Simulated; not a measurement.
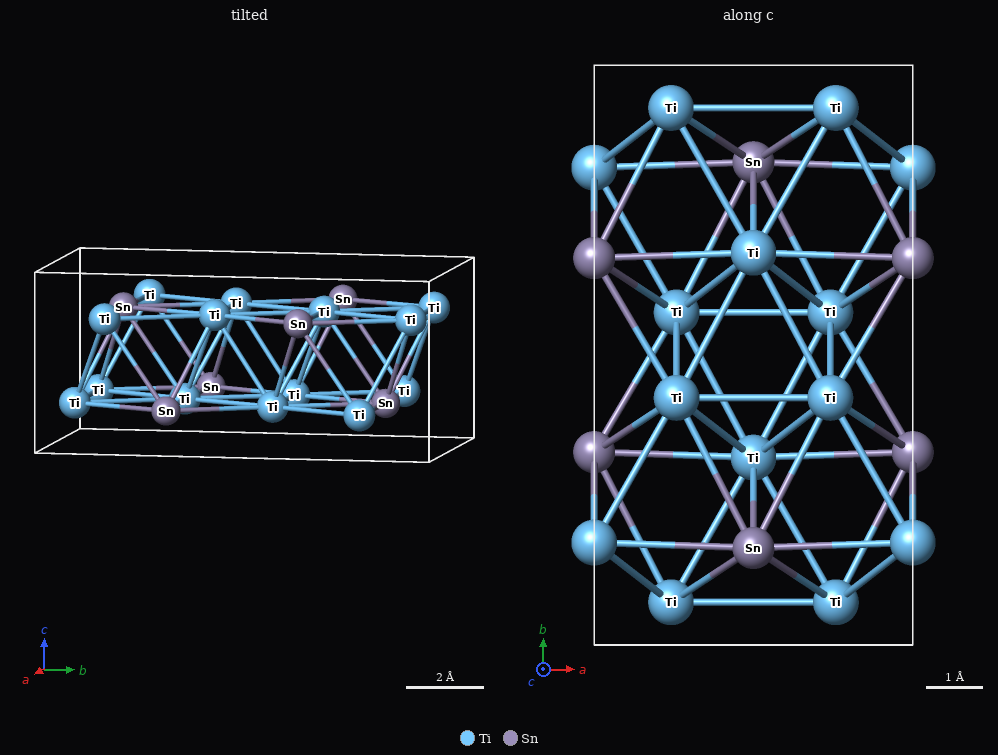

Structure drawing (ball-and-stick), viewed slightly off an axis and along the c axis. One conventional unit cell is framed, with atoms on its boundary repeated. Cell: a = 5.78 Å, b = 10.51 Å, c = 4.75 Å, α = 90.00°, β = 90.00°, γ = 90.00°.

The structure comes from a structure listed in the Materials Project. Earlier steps of the study may have refined or changed the cell and positions. It was run through an electronic-structure code as a DFT input.

### State composition, symmetry and coordination.

The structure is one of Ti₃Sn. The symmetry is that of Cmcm (No. 63), on a base-centred orthorhombic lattice. It has 16 atoms to the cell (12 Ti, 4 Sn). Each Ti has eight Ti and four Sn in a distorted anticuboctahedral arrangement (about 2.8 to 3.0 Å to Ti, 2.9 to 3.1 Å to Sn). Each Sn has twelve Ti in an anticuboctahedral arrangement at about 2.9 to 3.1 Å. The bonds build a three-dimensional framework.

Computational set-up: unnamed code, DFT PBE, scalar-relativistic, plane waves, PAW, plane waves up to 420 eV, k-points about 0.17 Å⁻¹ apart, Gaussian smearing of 0.1 eV, no spin polarisation.

### What is the electronic character?

No gap: in this calculation bands cross the Fermi level.

### What does a Bader analysis give?

Ti +0.49 to +0.56 e; Sn -1.54 e.

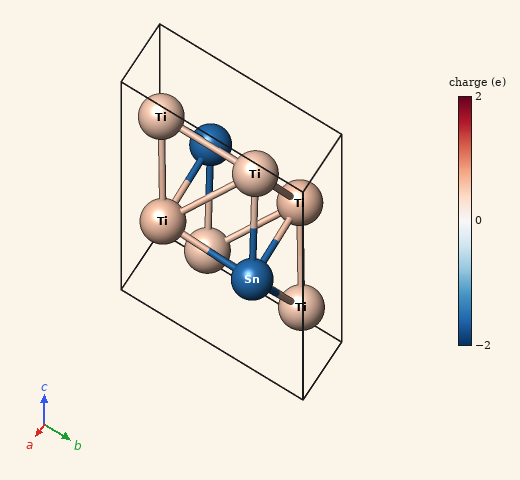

The atoms coloured by those charges. The run's cell of 8 atoms is drawn in a reduced setting, so axes and origin can differ from the first picture.

### Is the structure relaxed at this level of theory?

Yes. All forces vanish to within 0.01 eV/Å. The pressure is 0.0 GPa, close to zero.

Cost: the PBE single point behind this (8 atoms in its input) took 2.6 min on 2 threads of Arm Neoverse V2, with a peak memory of 1.8 GiB. The command was `dft run input.yaml --threads 2 --pin off --max-ram 5120MiB --backend cpu --events-out ev --progress --plain --runs-dir out`. The host was shared with other jobs. The program was a development build.
